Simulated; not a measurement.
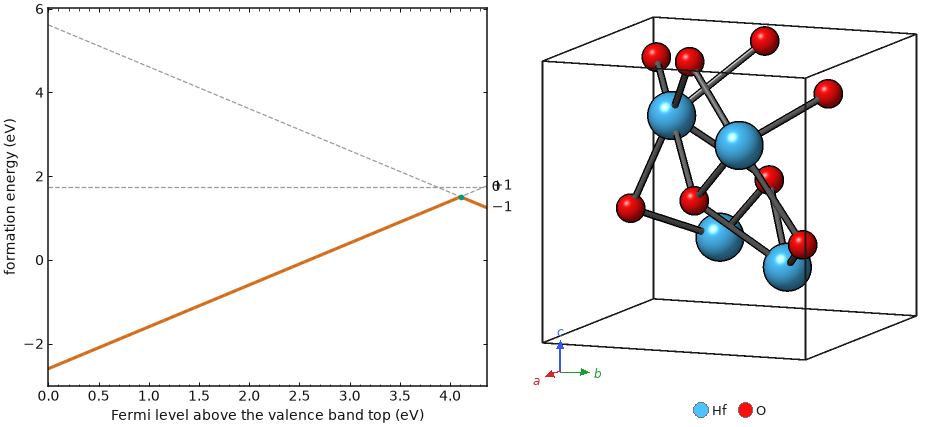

Computed with an electronic-structure code: charge states of a point defect in a periodic supercell, each relaxed, energies over the elements' standard states with the Fermi level at the host's valence band top, point-charge and potential alignment terms added, no band filling term, levels over that top; plane waves with PAW datasets; energies extrapolated to zero smearing. Level: PBE, allowed.

```csv
setting,value
host atoms in supercell,48
wave cutoff,420 eV
k mesh,2×2×2
occupations,Gaussian
smearing width,0.01 eV
k shift,"(0.5, 0.5, 0.5) (mesh steps)"
start displacement,0 Å
defect kind,substitution
removed element,O
added element,F
defect place,"(0.3654, 0.0676, 0.3832) (fraction of the host cell vector)"
host gap,4.364 eV
static dielectric xx yy zz,"(21.13, 26.96, 24.41)"
```

Cell as given: a = 5.294 Å, b = 5.069 Å, c = 5.101 Å, α = 90.00°, β = 90.00°, γ = 90.00°; 12 atoms.

Figure. Formation energy of each charge state against the Fermi level for substitution (removed O, added F) in HfO₂. The thick line follows the lowest charge state; the axis spans the host's computed gap. The cell is drawn beside the plot.

The stable charge changes at 4.11 eV (+1/−1) above the valence band top. Of the charges run, the lowest is +1 at the valence band top, +1 at mid-gap and −1 at the conduction band bottom, 4.36 eV higher. Charge 0 is never the lowest although its neighbours on both sides are, a negative-U behaviour. With the Fermi level at mid-gap the formation energy is −0.4 eV against the elements' standard states.

Limits of the calculation: charged cell in a neutralising background; coarse k mesh; narrow smearing for a metal; potential alignment in doubt; small supercell; symmetry that the supercell leaves at the site kept.

Wall times with 48 atoms in the input: PBE single point, 50 s on 4 threads of Arm Neoverse V2; PBE relaxation (3 runs), 3 to 18 min each on 4 threads of AMD EPYC 7R43 (Zen 3). Launch command: `dft run input.yaml --threads 4 --pin off --max-ram 10240MiB --backend cpu --events-out ev --progress --plain --runs-dir out`. Each time covers all that its run computed. The machines were shared, and the program was a development build.
